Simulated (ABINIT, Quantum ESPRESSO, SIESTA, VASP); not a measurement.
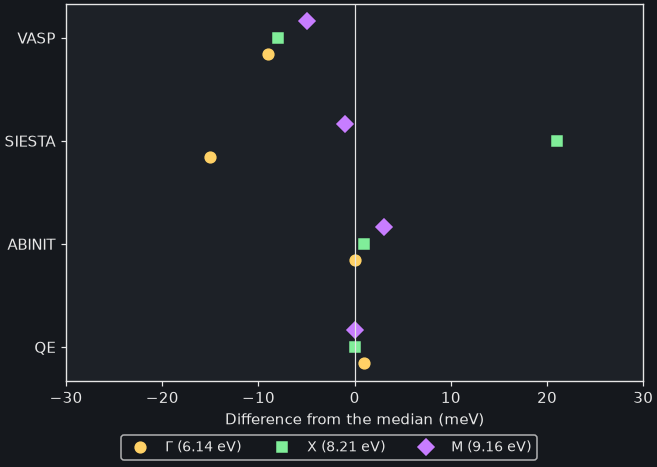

Lowest conduction level at each named k point, counted from the valence-band top at R, for cubic perovskite-type KCaF3, space group Pm-3m (No. 221), 5 atoms in the cell; cubic a = 4.482 Å. Four programs ran PBE (no spin polarisation, no spin-orbit coupling) on the same cell and 6×6×6 k mesh. The plot shows each result less the median of the plane-wave runs, which the legend gives.

**How well do the programs agree?**

The plane-wave programs (VASP, Quantum ESPRESSO and ABINIT) agree within 10 meV at these points. SIESTA departs by up to +21 meV (at X).

| program | kind | valence electrons | Γ (eV) | X (eV) | M (eV) |
| --- | --- | --- | --- | --- | --- |
| Quantum ESPRESSO | plane waves | 40 | 6.141 | 8.205 | 9.164 |
| ABINIT | plane waves | 40 | 6.140 | 8.206 | 9.167 |
| SIESTA | local basis | 40 | 6.125 | 8.226 | 9.163 |
| VASP | plane waves | 40 | 6.131 | 8.197 | 9.159 |

Settings. SSSP 1.3 efficiency PBE, 816 eV cutoff, Fermi-Dirac smearing of 0.05 eV (Quantum ESPRESSO 7.5). JTH PAW PBE v2.0, 626 eV cutoff, Fermi-Dirac smearing of 0.05 eV (ABINIT 10.8.3 (patched build)). PseudoDojo 0.4 standard (PBE files), Fermi-Dirac smearing of 0.05 eV (SIESTA). VASP PAW PBE potentials, release 64 (Ca_sv, K_sv, F), 520 eV cutoff, Fermi-Dirac smearing of 0.05 eV (VASP).

LDA, GGA and most meta-GGA functionals understate gaps. The cell comes from a database of computed structures, and whether it is the stable form of this composition wasn't checked. SIESTA: the basis of atomic orbitals isn't converged, which shifts gaps and empty levels.

Wall-clock, with 5 atoms in the input: PBE single point in Quantum ESPRESSO, 53 s on one thread. The hosts were shared with other jobs, which can slow a run.
